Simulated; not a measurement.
# MgPd (Pm-3m): settings compared

The runs below take MgPd through relaxation of cell and atoms, with PBE, PBE+D3(BJ), PBE+D3(BJ)-ATM, PBE+D4.

Everything below comes from runs of the program. Logs are shortened: lines on timing, memory, paths and dates and some standing lists are left out, and cuts for length are marked.

### Step 1. The crystal as given

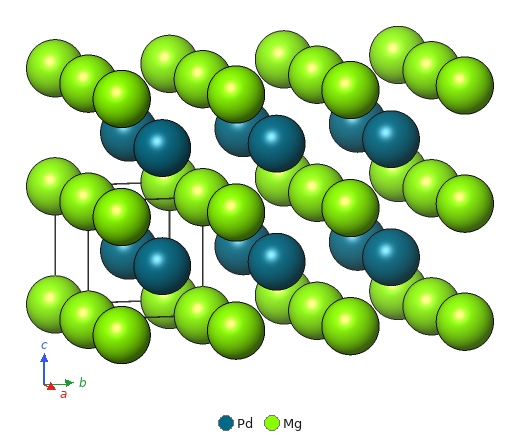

The structure, seen slightly off an axis (palladium blue, magnesium green).

### Step 2. Relaxation of cell and atoms, PBE

input.yaml

```yaml
crystal:
  lattice:
    - [3.16, 0.0, 0.0]
    - [0.0, 3.16, 0.0]
    - [0.0, 0.0, 3.16]
  atoms:
    - { symbol: Pd, position: [0.5, 0.5, 0.5] }
    - { symbol: Mg, position: [0.0, 0.0, 0.0] }
hamiltonian:
  xc: pbe
  pseudopotentials: { kind: paw }
kpoints:
  mp_grid: { grid: [8, 8, 8] }
scf:
  occupations: { method: fermi_dirac, width: 0.05 }
output:
  forces: true
  stress: true
  eigenvalues: true
  write_density: true
  write_potential: true
  elf: true
  volumetric_format: npy
relax:
  f_tol: 0.01
  max_steps: 40
  cell: { stress_tol: 0.05 }
```

Potentials or basis: built-in PAW.

Run with:

```bash
dft run input.yaml --threads 2 --pin off --max-ram 5632MiB --backend cpu --events-out ev --progress --plain --runs-dir out
```

The program printed:

```text
Warning: RAYON_NUM_THREADS=2 ignored (pool sized by the plan → 2); use --threads N
Engine: dft, x86_64-unknown-linux-gnu
Pseudopotentials: kind: paw
Pseudopotential: Pd, paw, valence charge 18, recommended cutoff 420 eV (normal), Pd.paw
Pseudopotential: Mg, paw, valence charge 10, recommended cutoff 420 eV (normal), Mg.paw
Functional definition: PBE
  parameter kappa = 0.804
  parameter beta = 0.06672455060314922
  exchange = pbe_x(kappa = kappa, mu = beta*pi^2/3)
  correlation = pbe_c(beta = beta)
Crystal: 2 atoms, lattice volume = 31.554 Å³
Basis set: ecut = 420 eV, 619 PW (Γ), exchange–correlation on 48×48×48 points (8 copies of the dense FFT grid, shifted against one another)
Bands: 18, of which v1, the nominal top of the filled ones, is band 14 counted from 1 (13 counted from 0)
Symmetry: 48 space group operations
Space group: Pm-3m (ITA 221), of the structure as read, at distance tolerance 3.2e-5 Å
k-points: 35 of 512
Non-local potential: Pd, projectors of the file, l = 0: 2, l = 1: 2, l = 2: 2, l = 3: 1
Non-local potential: Mg, projectors of the file, l = 0: 3, l = 1: 2, l = 2: 1
PAW form: soft (Blöchl's): semilocal exchange-correlation on the pseudo side does not see the compensation charge
PAW one-centre angular grid: Pd, 590 points (default); XC on 64 Gauss nodes
PAW one-centre angular grid: Mg, 110 points (default); XC on 64 Gauss nodes
Initial density: superposition of atomic densities (neutral atoms: chi_scale 0, normalization atom), corrected by the library's trained network
Initial wavefunctions: pseudopotential atomic-orbital guess
Functional: x = pbe(κ = 0.804, μ = 0.2195149727645171), c = pbe(β = 0.06672455060314922)
SCF iter   1: F=—  HF=-8898.087611 eV  |F-HF|=—  |Δ(HF+E_count)|=         —  Δρ=2.02e-3  dr2=5.36e-4  ethr=1.77e-3  ⟨swp⟩=5.3  Hψ=2957  notcnv=0
preconditioner: auto → none  [metal: Δε(μ)=0.110 eV  Ē_g=9.293 eV  σ=0.050 eV  W_gap=0.49  n_scr=6 (ndim 8)  ℏωp=22.9 eV  f_vac=0.000  D(μ)=1.18/eV (n_scr^D=6)  sad-step TF]
SCF iter   2: F=—  HF=-8898.088162 eV  |F-HF|=—  |Δ(HF+E_count)|=   5.51e-4  Δρ=1.07e-3  dr2=2.33e-4  ethr=1.91e-6  ⟨swp⟩=1.7  Hψ=1061  notcnv=0
SCF iter   3: F=—  HF=-8898.088120 eV  |F-HF|=—  |Δ(HF+E_count)|=   4.23e-5  Δρ=1.31e-4  dr2=3.52e-6  ethr=8.32e-7  ⟨swp⟩=2.1  Hψ=732  notcnv=0
SCF iter   4: F=—  HF=-8898.088107 eV  |F-HF|=—  |Δ(HF+E_count)|=   1.27e-5  Δρ=2.96e-5  dr2=1.55e-7  ethr=1.26e-8  ⟨swp⟩=2.2  Hψ=1072  notcnv=0
iter 5 did not close the SCF: its close was put off for the readings that it lacked (scf_convergence_deferred on its scf_iter line)
SCF iter   5: F=-8898.088107 eV  HF=-8898.088107 eV  |F-HF|=1.82e-8  |Δ(HF+E_count)|=   6.35e-8  Δρ=8.67e-6  dr2=2.18e-8  ethr=5.54e-10  ⟨swp⟩=2.0  Hψ=1082  notcnv=0
SCF iter   6: F=-8898.088107 eV  HF=-8898.088107 eV  |F-HF|=8.55e-11  |Δ(HF+E_count)|=   3.25e-9  Δρ=1.40e-6  dr2=2.10e-10  ethr=7.78e-11  ⟨swp⟩=5.5  Hψ=3264  notcnv=0
SCF 1 converged in 6 iterations: F = -8898.088107 eV  dr2 = 2.10e-10
relax step   1: F+E_penalty+E_count = -8898.08810680 eV  Δ(F+E_penalty+E_count) = +0.000e0 eV  max|allowed force component| = 3.251e-28 eV/Å  Δτ_max = 0.0000 Å  P = +2.741 GPa  Ω = 31.554 Å³  (6 SCF iters, dr2 threshold 1.00e-7 eV, accepted)
Crystal: 2 atoms, lattice volume = 32.621 Å³
[... 35 lines left out ...]
SCF iter   5: F=-8898.095487 eV  HF=-8898.095487 eV  |F-HF|=0.00e0  |Δ(HF+E_count)|=   1.04e-9  Δρ=9.87e-8  dr2=1.58e-12  ethr=1.00e-12  ⟨swp⟩=1.0  Hψ=630  notcnv=0
SCF iter   6: F=-8898.095487 eV  HF=-8898.095487 eV  |F-HF|=1.82e-12  |Δ(HF+E_count)|=    0.00e0  Δρ=3.14e-8  dr2=2.26e-13  ethr=1.00e-12  ⟨swp⟩=3.7  Hψ=2395  notcnv=0
SCF 4 converged in 6 iterations: F = -8898.095487 eV  dr2 = 2.26e-13
relax step   4: F+E_penalty+E_count = -8898.09548717 eV  Δ(F+E_penalty+E_count) = -1.577e-4 eV  max|allowed force component| = 1.053e-29 eV/Å  Δτ_max = 0.0000 Å  P = -0.032 GPa  Ω = 32.450 Å³  stress off target by 3.23e-2 GPa  SCF on the basis re-selected at this cell (its energy is not comparable with the rows above)  (6 SCF iters)
basis re-selected at this cell: Δ(F+E_penalty+E_count) = -1.577e-4 eV, ΔP = -0.008 GPa vs the last step (what re-selecting the basis moved, of the pressure what is left beyond the Pulay correction that the steps carried, after the strain that the cell walked since its last selection, with what the two solves' SCF thresholds leave and, on support functions, any second-order correction that the steps lacked; it is no measure of the basis error at this ecutwfc). This SCF's stress stands 3.23e-2 GPa from its target on what of the cell is left free (relax.cell.stress_tol is 5.00e-2 GPa) and its largest allowed force component is 1.05e-29 eV/Å (relax.f_tol is 1.00e-2 eV/Å): within both
SCF converged after 6 iterations
Free energy (F): -8898.095487 eV
Harris-Foulkes:  -8898.095487 eV  (|F-HF|=1.82e-12)
Internal energy: -8898.085609 eV  (E = F + TS)
E sigma→0 (E₀):  -8898.090548 eV
Entropy (-TS):   -0.009878 eV (-4.939 meV/atom)
Fermi energy:    13.151801 eV
--- Per-component energies (eV) ---
  E_band       = -536.852390
  E_kinetic    = 591.992604
  E_local      = -3554.245786  (includes V_loc(G=0)·N_el)
  E_nonlocal   = 312.158448
  E_hartree    = 1360.635627
  E_xc         = -198.640226
  E_vxc        = -250.276414  (∫ρ·V_xc dr)
  E_paw        = -4042.804766  (= ΣΔE_a)
  E_vpaw       = -357.752677  (= ΣTr[D̂ρ^β])
  E_aug_tail   = 0.000199  (compensation charges beyond the density's cutoff)
  E_ewald      = -3367.181708
  E_smearing   = -0.009878  (= −TS)
  E_closure    = -0.000000  (closes the sum)
  Σ components = -8898.095487   (vs F -8898.095487, Δ=0.00e0)
--- Forces (eV/Å), atoms counted from 1 ---
  atom   1  Pd    -0.00000000    -0.00000000     0.00000000
  atom   2  Mg    -0.00000000     0.00000000    -0.00000000
  max |Σ_I F_I| component: 2.10e-29 eV/Å
--- Stress (GPa, compression-positive) ---
       -0.032259       0.000000      -0.000000
        0.000000      -0.032259      -0.000000
       -0.000000      -0.000000      -0.032259
  P = ⅓ Tr σ = -0.0323 GPa (-0.323 kbar)
--- Band table (eV; the first three rows and the last of 35) ---
  k-point 0: bands = ["-71.1287", "-61.8970", "-36.8544", "-36.8544", "-36.8544", "-28.6438", "-28.6438", "-28.6438", "5.7401", "9.3270", "9.3270", "11.2123", "11.2123", "11.2123", "20.1336", "20.1336", "20.1336", "22.8715"]
  k-point 1: bands = ["-71.1284", "-61.8969", "-36.8605", "-36.8538", "-36.8538", "-28.6467", "-28.6437", "-28.6437", "5.9933", "9.3754", "9.4281", "11.0920", "11.0920", "11.2259", "18.3573", "20.4769", "20.4769", "22.7008"]
  k-point 2: bands = ["-71.1276", "-61.8966", "-36.8753", "-36.8525", "-36.8525", "-28.6535", "-28.6435", "-28.6435", "6.7123", "9.4957", "9.6706", "10.8223", "10.8223", "11.2590", "15.8616", "21.3982", "21.3982", "22.2783"]
  k-point 34: bands = ["-71.1221", "-61.8941", "-36.8884", "-36.8884", "-36.8884", "-28.6596", "-28.6596", "-28.6596", "9.1350", "9.1350", "9.1350", "11.9345", "11.9345", "16.6344", "16.6344", "16.6344", "19.3017", "20.1388"]
--- Relaxed structure (3 steps of the walk, 3 accepted, 1 SCFs on fresh bases) ---
  F+E_penalty+E_count = -8898.09548717 eV   max|allowed force component| = 1.053e-29 eV/Å   (the final SCF, on the basis selected at the relaxed cell)
  cell:  # Å, volume = 32.4504 Å³
    - [3.189627495313283, -1.765435782354966e-34, 4.49383653690355e-34]
    - [-1.765435782354966e-34, 3.189627495313283, 0.0]
    - [4.49383653690355e-34, 0.0, 3.189627495313283]
  atoms:
    - { symbol: Pd, position: [0.5, 0.5, 0.5] }
    - { symbol: Mg, position: [4.875772011106925e-34, 2.0315716712917847e-35, -2.7715555069715524e-47] }
```

v_z.tsv:

```text
# z_ang	v_es[eV]	v_tot[eV]
# format = dft-planar-average/11
# xc	pbe
# density_cutoff_ev	1680
# datasets	Pd=:simpson_from_first_knot:soft	Mg=:simpson_from_first_knot:soft
# lattice	3.189627495	-0.000000000	0.000000000
# lattice	-0.000000000	3.189627495	0.000000000
# lattice	0.000000000	0.000000000	3.189627495
# sites	2
# site	46	1.594813748	1.594813748	1.594813748
# site	12	0.000000000	0.000000000	-0.000000000
0.000000	3.817560e0	-5.861745e0
0.132901	4.317168e0	-5.323179e0
0.265802	5.664628e0	-3.889816e0
0.398703	7.422839e0	-2.036630e0
0.531605	9.007245e0	-4.352320e-1
0.664506	9.805819e0	1.725587e-1
[... 16 lines left out ...]
2.923825	5.664628e0	-3.889816e0
3.056726	4.317168e0	-5.323179e0
```

It took 2.5 s on 2 threads of Intel Xeon 6975P-C (Granite Rapids), shared host; peak memory 0.32 GiB.

Results:

```yaml
Free_energy: -8898.0955 eV
Relaxed_volume: 16.23 Å³/atom
Relaxed_cell: a = 3.190 Å, b = 3.190 Å, c = 3.190 Å, α = 90.00°, β = 90.00°, γ = 90.00°
Space_group_after_relaxing_to_0.05_Å: Pm-3m (No. 221)
Energy_gained_by_relaxing: 3.7 meV/atom
Ionic_steps: 4
Pressure_after_relaxing: 0.0 GPa
Band_gap_on_the_k_mesh: none (metal or under the smearing width)
```

Step by step:
```
step  energy change (eV)  largest force (eV/Å)  volume (Å³)
   1              0.0000                0.0000        31.55
   2             -0.0069                0.0000        32.62
   3             -0.0072                0.0000        32.45
   4             -0.0074                0.0000        32.45
```

Final structure:
```
CELL_PARAMETERS angstrom
3.18963 0.00000 0.00000
0.00000 3.18963 0.00000
0.00000 0.00000 3.18963
ATOMIC_POSITIONS crystal
Pd 0.50000 0.50000 0.50000
Mg 0.00000 0.00000 0.00000
```

Levels at points of the mesh, in eV from the Fermi level:
| k point | band 12 | band 13 | band 14 | band 15 | band 16 | band 17 |
| --- | --- | --- | --- | --- | --- | --- |
| (0.00, 0.00, 0.00) | -1.94 | -1.94 | -1.94 | 6.98 | 6.98 | 6.98 |
| (0.00, 0.00, -0.50) | -2.67 | -2.67 | -1.85 | -0.24 | 8.51 | 10.31 |
| (0.00, -0.50, -0.50) | -2.55 | -1.26 | -0.16 | -0.16 | 2.64 | 5.05 |
| (-0.50, -0.50, -0.50) | -1.22 | -1.22 | 3.48 | 3.48 | 3.48 | 6.15 |

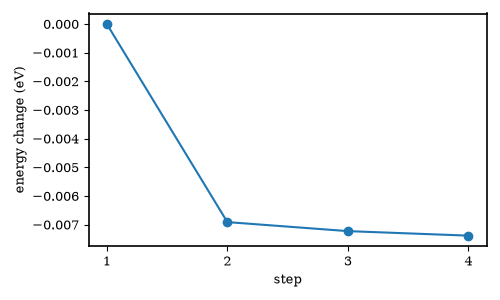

Energy along the run.

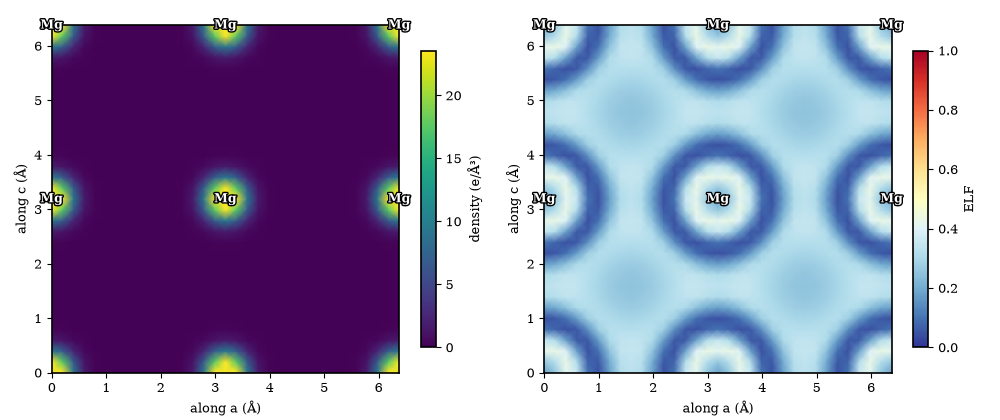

Density (left) and ELF (right) in the ac plane at y = 0.000 (fractional), which holds Mg. Only atoms in the plane are labelled; the density scale stops at 23.56 e/Å³. Both are smooth PAW fields of the valence electrons: close to the nuclei they are not physical.

Caveat: the plane-wave basis is chosen anew once the cell has moved, so the energies of steps on either side of that aren't comparable.

### Step 3. Relaxation of cell and atoms, PBE+D3(BJ)

Edit input.yaml of step 2 so:

```diff
@@ -11,2 +11,3 @@
   pseudopotentials: { kind: paw }
+  dispersion: d3bj
 kpoints:
@@ -19,6 +20,2 @@
   eigenvalues: true
-  write_density: true
-  write_potential: true
-  elf: true
-  volumetric_format: npy
 relax:
```

Potentials or basis: built-in PAW.

Run with:

```bash
dft run input.yaml --threads 2 --pin off --max-ram 5632MiB --backend cpu --events-out ev --progress --plain --runs-dir out
```

It took 2 s on 2 threads of Intel Xeon 6975P-C (Granite Rapids), shared host; peak memory 0.31 GiB.

It converged, with:

- Free energy: -8899.1100 eV
- Relaxed volume: 15.37 Å³/atom
- Relaxed cell: a = 3.133 Å, b = 3.133 Å, c = 3.133 Å, α = 90.00°, β = 90.00°, γ = 90.00°
- Space group after relaxing (to 0.05 Å): Pm-3m (No. 221)
- Energy gained by relaxing: 3.4 meV/atom
- Ionic steps: 4
- Pressure after relaxing: 0.0 GPa
- Band gap on the k mesh: none (metal or under the smearing width)

The path:
```
step  energy change (eV)  largest force (eV/Å)  volume (Å³)
   1              0.0000                0.0000        31.55
   2             -0.0067                0.0000        30.56
   3             -0.0070                0.0000        30.74
   4             -0.0068                0.0000        30.74
```

Final structure:
```
CELL_PARAMETERS angstrom
3.13274 0.00000 0.00000
0.00000 3.13274 0.00000
0.00000 0.00000 3.13274
ATOMIC_POSITIONS crystal
Pd 0.50000 0.50000 0.50000
Mg 0.00000 0.00000 0.00000
```

Levels at points of the mesh, in eV from the Fermi level:
| k point | band 10 | band 11 | band 12 | band 13 | band 14 | band 15 | band 16 | band 17 | band 18 |
| --- | --- | --- | --- | --- | --- | --- | --- | --- | --- |
| (0.00, 0.00, 0.00) | -4.11 | -4.11 | -2.05 | -2.05 | -2.05 | 7.22 | 7.22 | 7.22 | 9.99 |
| (0.00, 0.00, -0.50) | -3.73 | -3.44 | -2.84 | -2.84 | -1.94 | -0.20 | 8.56 | 10.58 | 10.58 |
| (0.00, -0.50, -0.50) | -3.76 | -2.72 | -2.72 | -1.31 | -0.22 | -0.22 | 2.81 | 5.41 | 13.53 |
| (-0.50, -0.50, -0.50) | -4.29 | -4.29 | -1.26 | -1.26 | 3.51 | 3.51 | 3.51 | 6.53 | 7.33 |

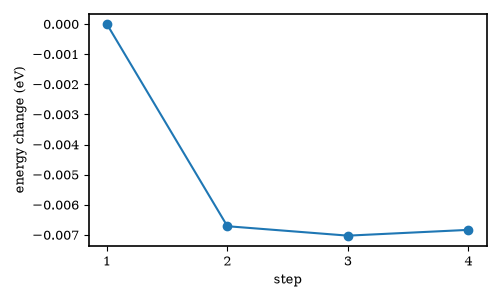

Energy along the run.

Caveat: the plane-wave basis is chosen anew once the cell has moved, so the energies of steps on either side of that aren't comparable; pairwise dispersion overbinds metals, which lowers pressure and volume.

(Continued in part 2 of 2.)
